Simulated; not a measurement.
## A series of single points on NbAs

System: NbAs (4 atoms in the cell).
Method: Kohn-Sham DFT of a periodic cell, PBEsol, built-in PAW, no spin polarisation.

The 6 runs differ only in the geometry, by an even scaling of the cell at fixed fractional positions. The structure derives from an entry of the Crystallography Open Database.

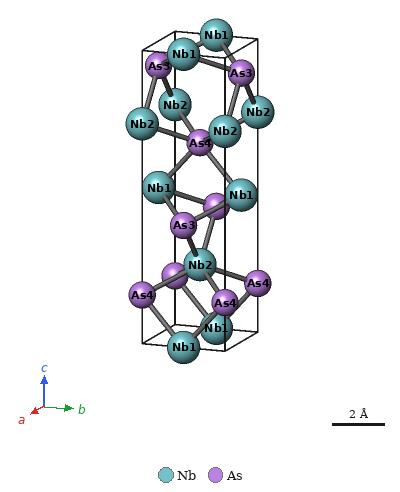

Figure 1. The structure of run 4 (ball-and-stick view of the cell 2 times as large as that of the calculation, set on its symmetry axes, seen slightly off an axis; atoms are numbered from 1 in the order of the input).

## Input of run 4
```yaml
crystal:
  lattice:
    - [-1.72585, 1.72585, 5.84]
    - [1.72585, -1.72585, 5.84]
    - [1.72585, 1.72585, -5.84]
  atoms:
    - { symbol: Nb, position: [0.5, 0.0, 0.5] }
    - { symbol: Nb, position: [0.75, 0.75, 0.0] }
    - { symbol: As, position: [0.916, 0.416, 0.5] }
    - { symbol: As, position: [0.166, 0.166, 0.0] }
hamiltonian:
  xc: pbesol
  pseudopotentials: { kind: paw }
kpoints:
  mp_grid: { grid: [11, 11, 11] }
scf:
  occupations: { method: fermi_dirac, width: 0.05 }
output:
  forces: true
  stress: true
  eigenvalues: true
```

Command:
```bash
dft run input.yaml --threads 2 --pin off --max-ram 5632MiB --backend cpu --events-out ev --progress --plain --runs-dir out
```

Lattice vectors (Å) and fractional positions of run 4:
```
  -1.725850    1.725850    5.840000
   1.725850   -1.725850    5.840000
   1.725850    1.725850   -5.840000
Nb  0.500000  0.000000  0.500000
Nb  0.750000  0.750000  0.000000
As  0.916000  0.416000  0.500000
As  0.166000  0.166000  0.000000
```

Run 3 differs from it as follows:
```diff
-    - [-1.72585, 1.72585, 5.84]
-    - [1.72585, -1.72585, 5.84]
-    - [1.72585, 1.72585, -5.84]
+    - [-1.7142667651, 1.7142667651, 5.8008041881]
+    - [1.7142667651, -1.7142667651, 5.8008041881]
+    - [1.7142667651, 1.7142667651, -5.8008041881]
```

## Results, with one run withheld

```csv
run,volume per atom (Å³),"free energy per atom, from the lowest run given (meV)",pressure (GPa),gap on the mesh (eV)
1,16.351,21.62,9.63,0.03
2,16.699,5.61,5.20,0.03
3,17.047,?,?,?
4,17.395,0.00,−2.34,0.00
5,17.743,8.60,−5.53,0.00
6,18.438,44.80,−10.94,0.00
```

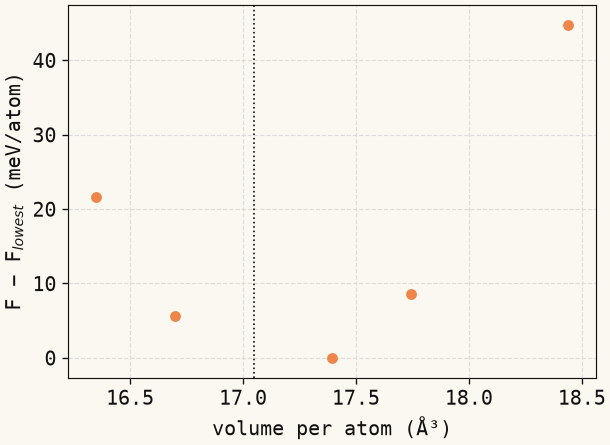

Figure 2. Free energy per atom of the runs given; the dotted line marks run 3.

Estimate the energy of run 3 from the others.

A cubic polynomial in V^(−2/3) (the Birch–Murnaghan form), fitted to the 5 runs given, misses them by under 0.01 meV per atom. With x = V^(−2/3) − 0.14951 Å⁻², it reads F = −1.1313 − 1496.9 x + 9.5094e+05 x² + 1.161e+06 x³ (meV per atom). At run 3 it gives −1.28 meV per atom, and the run itself gives −1.28. The slope of the fit gives a pressure −dF/dV of 1.22 GPa there, and the run prints 1.22 GPa. The fit has its minimum at 17.162 Å³ per atom, where V d²F/dV² gives 179 GPa. Cell shape and fractional positions are held, so this is the stiffness under even scaling; the relaxed bulk modulus wasn't computed.

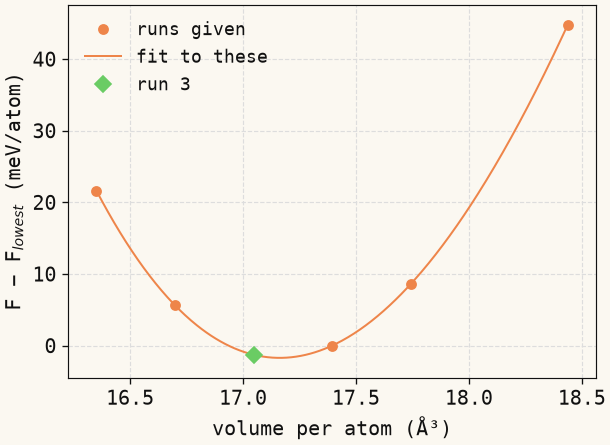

Figure 3. The fit and the withheld run.

## Output, shortened to warnings, some set-up lines, iterations and results (run 3)
```
Basis set: ecut = 420 eV, 1363 PW (Γ), FFT grids on a1+a3, a2+a3, a3, exchange–correlation on 48×48×90 points (8 copies of the dense FFT grid, shifted against one another)
Symmetry: 8 space group operations
k-points: 126 of 1331 (time reversal used)
Initial density: superposition of atomic densities (neutral atoms: chi_scale 0, normalization atom), corrected by the library's trained network
[...]
SCF iter   1: F=—  HF=-18619.967560 eV  |F-HF|=—  |Δ(HF+E_count)|=         —  Δρ=8.44e-3  dr2=3.78e-2  ethr=1.77e-3  ⟨swp⟩=5.8  Hψ=17310  notcnv=0
SCF iter   2: F=—  HF=-18619.961699 eV  |F-HF|=—  |Δ(HF+E_count)|=   5.86e-3  Δρ=4.81e-3  dr2=1.20e-2  ethr=6.75e-5  ⟨swp⟩=1.3  Hψ=5353  notcnv=0
SCF iter   3: F=—  HF=-18619.959828 eV  |F-HF|=—  |Δ(HF+E_count)|=   1.87e-3  Δρ=6.46e-4  dr2=2.77e-4  ethr=2.15e-5  ⟨swp⟩=2.0  Hψ=5867  notcnv=0
SCF iter   4: F=—  HF=-18619.959796 eV  |F-HF|=—  |Δ(HF+E_count)|=   3.22e-5  Δρ=2.14e-4  dr2=3.39e-5  ethr=4.95e-7  ⟨swp⟩=2.0  Hψ=7405  notcnv=0
SCF iter   5: F=—  HF=-18619.959767 eV  |F-HF|=—  |Δ(HF+E_count)|=   2.86e-5  Δρ=7.85e-5  dr2=5.09e-6  ethr=6.05e-8  ⟨swp⟩=2.0  Hψ=7455  notcnv=0  defer=1
SCF iter   6: F=—  HF=-18619.959766 eV  |F-HF|=—  |Δ(HF+E_count)|=   1.42e-6  Δρ=1.86e-5  dr2=3.21e-7  ethr=9.09e-9  ⟨swp⟩=2.0  Hψ=7487  notcnv=0  defer=1
SCF iter   7: F=-18619.959766 eV  HF=-18619.959766 eV  |F-HF|=7.08e-9  |Δ(HF+E_count)|=   8.91e-8  Δρ=4.09e-6  dr2=1.31e-8  ethr=1.79e-10  ⟨swp⟩=5.7  Hψ=15727  notcnv=0
SCF 1 converged in 7 iterations: F = -18619.959766 eV  dr2 = 1.31e-8
SCF converged after 7 iterations
Free energy (F): -18619.959766 eV
Harris-Foulkes:  -18619.959766 eV  (|F-HF|=7.08e-9)
Internal energy: -18619.953740 eV  (E = F + TS)
E sigma→0 (E₀):  -18619.956753 eV
Entropy (-TS):   -0.006026 eV (-1.506 meV/atom)
Fermi energy:    16.557586 eV
--- Per-component energies (eV) ---
  E_band       = -469.112390
  E_kinetic    = 1001.068387
  E_local      = -4279.382073  (includes V_loc(G=0)·N_el)
  E_nonlocal   = -1092.820135
  E_hartree    = 2123.840816
  E_xc         = -509.699150
  E_vxc        = -588.114057  (∫ρ·V_xc dr)
  E_paw        = -9623.125100  (= ΣΔE_a)
  E_vpaw       = 242.452543  (= ΣTr[D̂ρ^β])
  E_aug_tail   = 0.000023  (compensation charges beyond the density's cutoff)
  E_ewald      = -6242.146782
  E_core_change = 2.310275  (= ΣΔE_core)
  E_smearing   = -0.006026  (= −TS)
  E_closure    = 0.000000  (closes the sum)
  Σ components = -18619.959766   (vs F -18619.959766, Δ=0.00e0)
--- Forces (eV/Å), atoms counted from 1 ---
  atom   1  Nb     0.00000000    -0.00000000    -0.31404528
  atom   2  Nb    -0.00000000     0.00000000    -0.31404528
  atom   3  As     0.00000000    -0.00000000     0.31402843
  atom   4  As    -0.00000000    -0.00000000     0.31402843
  max |Σ_I F_I| component: 3.37e-5 eV/Å
--- Stress (GPa, compression-positive) ---
        1.009412       0.000000      -0.000000
        0.000000       1.009412       0.000000
       -0.000000       0.000000       1.651656
  P = ⅓ Tr σ = 1.2235 GPa (12.235 kbar)
```
